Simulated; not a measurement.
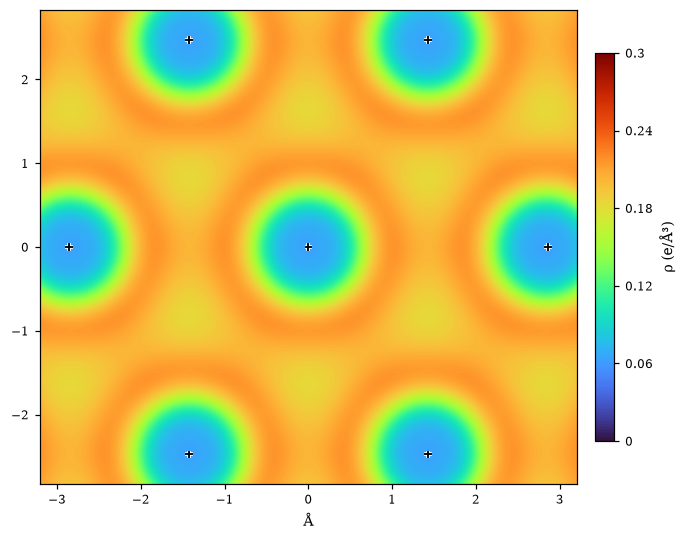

The valence pseudo-density on a plane through atoms (crosses mark nuclei in the plane).

Method: DFT PBE, scalar-relativistic, plane waves, PAW.

Candidates:
A. Si, a = 5.47 Å, b = 5.47 Å, c = 5.47 Å, α = 90.00°, β = 90.00°, γ = 90.00°. Space group Fd-3m; a structure from a database of computed crystals, not necessarily the ambient phase.
B. In₂Se₃, a = 6.88 Å, b = 3.98 Å, c = 9.86 Å, α = 90.09°, β = 90.17°, γ = 90.00°. Space group P-1; a structure from a database of computed crystals, not necessarily the ambient phase.
C. Al, a = 4.04 Å, b = 4.04 Å, c = 4.04 Å, α = 90.00°, β = 90.00°, γ = 90.00°. Space group Fm-3m; computed without spin polarisation.

Question: Which system is this?

Answer: Candidate C: Al on the (111) plane of the conventional cell, which holds Al. Al–Al (2.86 Å): ρ is about 0.2 e/Å³ halfway.

Timing: 3 timed runs behind this needed 0.64 to 55 s of wall time each, on 1 to 8 threads of various Arm Neoverse and Intel Xeon processors. The hosts were shared, and the program was a development build.
